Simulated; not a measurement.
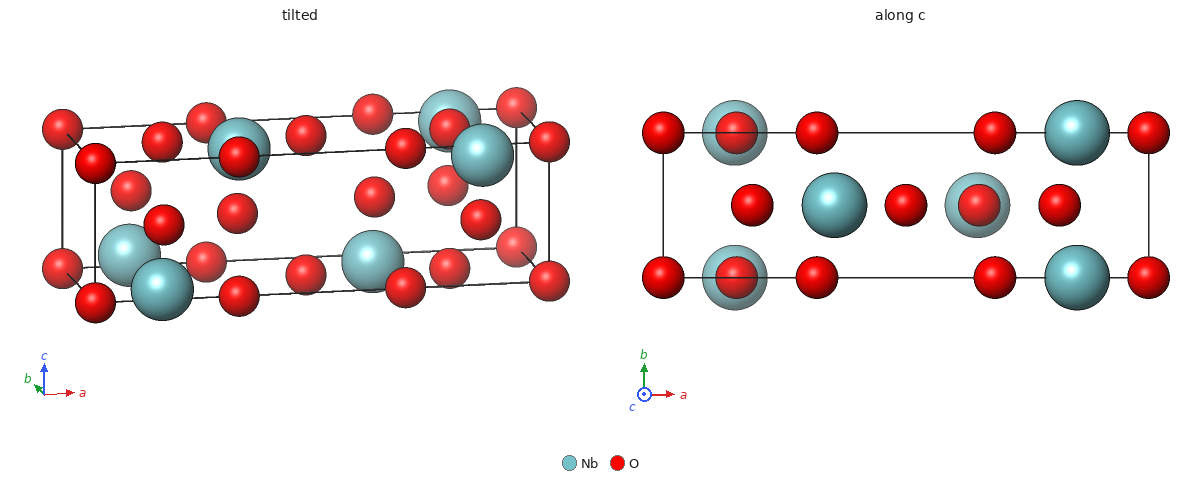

We look at a spheres-only model of the crystal slightly off an axis and along the c axis. The conventional unit cell is outlined; an atom on or near a face, edge or corner is repeated at each equivalent position.

Nb₂O₅, space group C2/m (No. 12), a = 12.44 Å, b = 3.71 Å, c = 3.83 Å, α = 90.00°, β = 90.78°, γ = 90.00°.

All computed values are from DFT PBEsol, scalar-relativistic, plane waves, PAW. Settings: an energy cutoff of 420 eV, k-points about 0.22 Å⁻¹ apart, Gaussian smearing of 0.02 eV, no spin polarisation.

> Classify it as metallic or gapped, with the value.

A semiconductor at this level, with a gap of 2.17 eV on the k-mesh (the true edges may lie between mesh points, so the gap can be somewhat smaller).

The model was built from a structure listed in the Materials Project. It was relaxed at fixed volume with DFT PBEsol, scalar-relativistic, plane waves, PAW.

At this level of theory the run's own cell isn't at rest (compressed, at 20 GPa), so its distances can differ from those at equilibrium, the more so the softer the solid.

The PBEsol fixed-volume relaxation behind this (7 atoms in its input) needed 33 s on 2 threads of AMD EPYC 9R45 (Zen 5), with a peak memory of 0.71 GiB. Launch command: `dft run input.yaml --threads 2 --pin off --max-ram 5120MiB --backend cpu --events-out ev --progress --plain --runs-dir out`. The host was shared with other jobs. The program was a development build.
